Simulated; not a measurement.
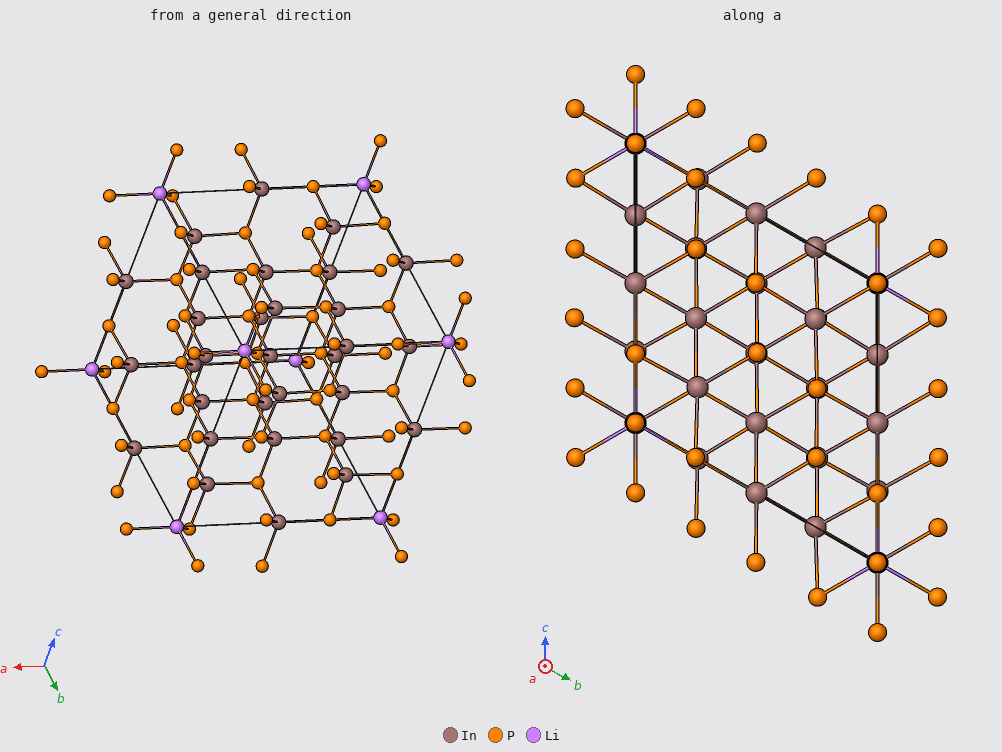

This ball-and-stick model is shown from a general direction and along the a axis. The edges of the simulation cell are marked. A few atoms beyond the faces are included.

The composition is LiIn16P16.

What surrounds each Li atom?

Four P in a tetrahedral arrangement.

To which atoms is each In bonded?

Four P in a tetrahedral arrangement.

Describe the connectivity.

The bonds build a three-dimensional framework.

The structure was taken from a structure listed in the Materials Project, repeated into a supercell with a point defect put in. The atoms were relaxed in a fixed cell with the program, DFT PBE, scalar-relativistic, plane waves, PAW.

Run time: the PBE relaxation behind this needed 2.5 min of wall time on 4 threads of Intel Xeon Platinum 8488C (Sapphire Rapids). Shared host; development build.
